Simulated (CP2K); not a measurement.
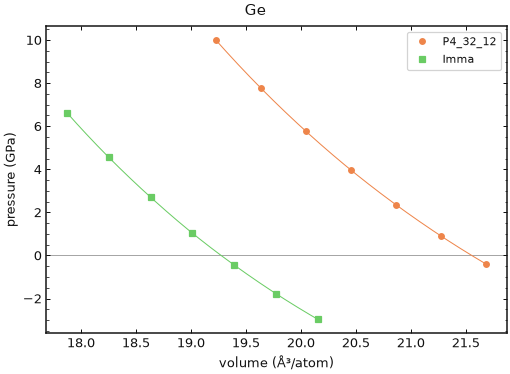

Pressure against volume, with one curve for each structure, for Ge.

Settings that differ: P4_32_12: k mesh 5×5×4; Imma: k mesh 11×11×11.

The fitted equilibrium volumes, smallest first, are Imma 19.275, P4_32_12 21.555 Å³/atom. The fitted bulk moduli, smallest first, are P4_32_12 67.2, Imma 73.7 GPa. For P4_32_12, the pressure falls from 10.00 GPa at volume 19.23 Å³/atom to −0.39 GPa at 21.68 Å³/atom, and changes sign near 21.56 Å³/atom. For Imma, the pressure falls from 6.62 GPa at volume 17.87 Å³/atom to −2.97 GPa at 20.16 Å³/atom, and changes sign near 19.28 Å³/atom.

Method: DFT in Gaussian orbitals with a plane-wave density, no spin polarisation; energies at scaled volumes of the given cell, shape and fractions fixed, counted from the fit's minimum, third-order Birch-Murnaghan fit (CP2K 2026.2). Level: PBEsol.

occupations Fermi–Dirac; smearing width 0.05 eV; potentials GTH PBE with UZH TZVP basis; density cutoff 6123 eV.

Caveats: the atomic fractions, and in a volume scan the shape, are frozen while scaling, which makes layered, chain and framework solids too stiff.

Timing: of two timed runs behind this (PBEsol equation of state; inputs of 2 to 12 atoms), the shorter needed 2.1 min of wall time and the longer 2.6 min, on 1 to 3 threads of Arm Neoverse V1. The hosts were shared with other jobs.
